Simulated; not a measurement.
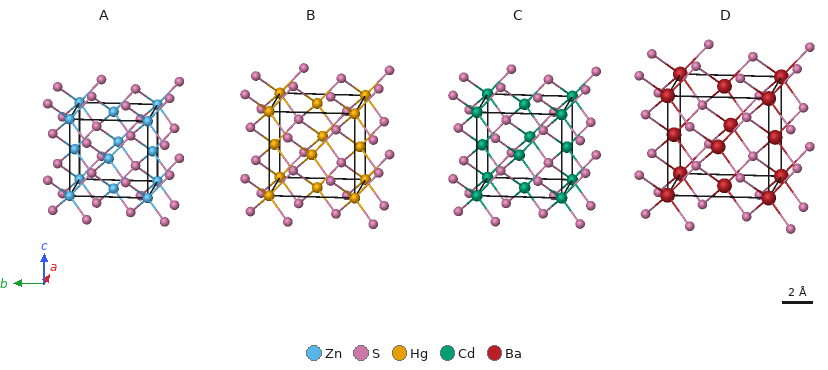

One structure type (space group F-43m for the parent) with different elements on its sites, each relaxed in cell and atoms to zero pressure (within 0.1 GPa). A ball-and-stick model of the conventional cell (4 times the calculation's cell), seen from a free direction. Lengths and directions refer to the drawn axes.

All numbers below come from DFT PBEsol, scalar-relativistic, plane waves, PAW. (plane-wave cutoff 420 eV; occupations gaussian; no spin polarisation) The k-mesh is chosen for each cell (10×10×10, 12×12×12, 8×8×8, 6×6×6). Smearing widths differ between the runs.

**Give the formulas, and rank the crystals by volume per atom, smallest first.**

A = ZnS (19.2 Å³), C = CdS (24.7 Å³), B = HgS (25.4 Å³), D = BaS (41.8 Å³).

Timing: 4 of the runs behind this (PBEsol cell relaxation; inputs of 2 atoms) took 8.8 to 19 s of wall time each, on one thread of Intel Xeon Platinum 8259CL (Skylake/Cascade Lake), where recorded. Some hosts were shared, and the program was a development build.
